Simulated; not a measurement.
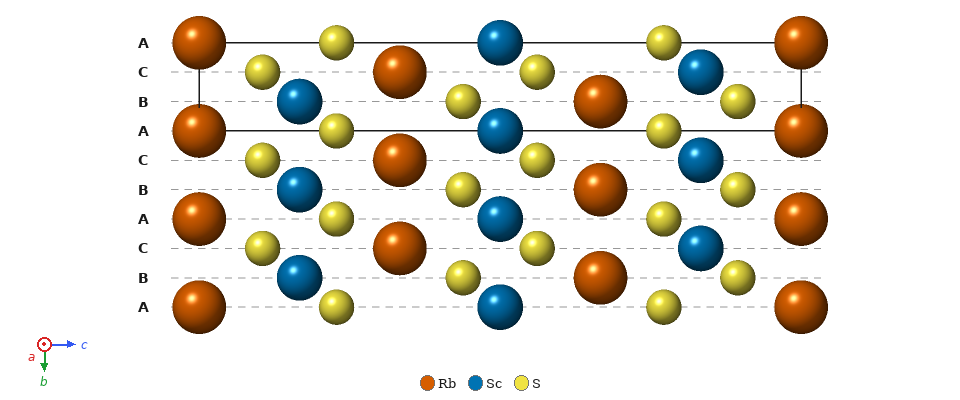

The picture looks along a close-packed row of the hexagonal mesh; c points to the right. The dashed lines mark the three columns A (0, 0), B (1/3, 2/3) and C (2/3, 1/3). The sequence starts with the first layer at or above the cell's origin.

RbScS₂. Coordinates: a calculation's input that goes back to an entry of the Crystallography Open Database (an earlier step may have relaxed or displaced it).

Read off the stacking sequence over one period.

Rb(A) – S(C) – Sc(B) – S(A) – Rb(C) – S(B) – Sc(A) – S(C) – Rb(B) – S(A) – Sc(C) – S(B) (twelve layers in 22.66 Å).

How are the S layers alone stacked?

S layers alone: CABCAB, the cubic type.

Which positions between or in the S layers do the other atoms fill?

Sc: three octahedral sites; Rb: three octahedral sites in each hexagonal cell.

What short polytype symbol fits?

Polytype symbol O3, Delmas's symbol (site of Rb and number of slabs in the repeat).

Time and hardware: the PBE single point behind this (4 atoms in its input) took 5.2 s of wall time on one thread (processor not recorded). The program was a development build.
